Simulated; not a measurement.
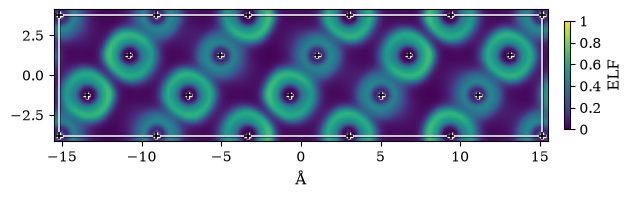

The ELF on a plane through atoms (crosses mark nuclei in the plane).

These are results of DFT PBEsol, scalar-relativistic, plane waves, PAW, not measurements.

Candidates:
A. Bi2Te3, a = 4.38 Å, b = 4.38 Å, c = 30.32 Å, α = 90.00°, β = 90.00°, γ = 120.00°. Space group R-3m.
B. Ta2Si, a = 6.14 Å, b = 6.14 Å, c = 5.04 Å, α = 90.00°, β = 90.00°, γ = 90.00°. Space group I4/mcm; a cell that goes back to a database of computed crystals (as listed there, or changed since), not necessarily the ambient phase.

> Which candidate gave the map?

Candidate A: Bi2Te3 on the (110) plane of the conventional cell, which holds Bi and Te. Bi–Te (3.06 Å): the ELF peaks at about 0.65 in the valence shell of Te, 1.3 Å from its nucleus, and drops to about 0.35 between the two atoms. Bi–Te (3.23 Å): the ELF peaks at about 0.65 in the valence shell of Te, 1.3 Å from its nucleus, and drops to about 0.30 between the two atoms.

Wall-clock times: PBEsol cell relaxation (6 atoms), 2.1 min; PBEsol single point (5 atoms), 2.2 min. They ran on one thread of Arm Neoverse V1. Each time covers all that its run computed. The hosts were shared, so the times are rough. The program was a development build.
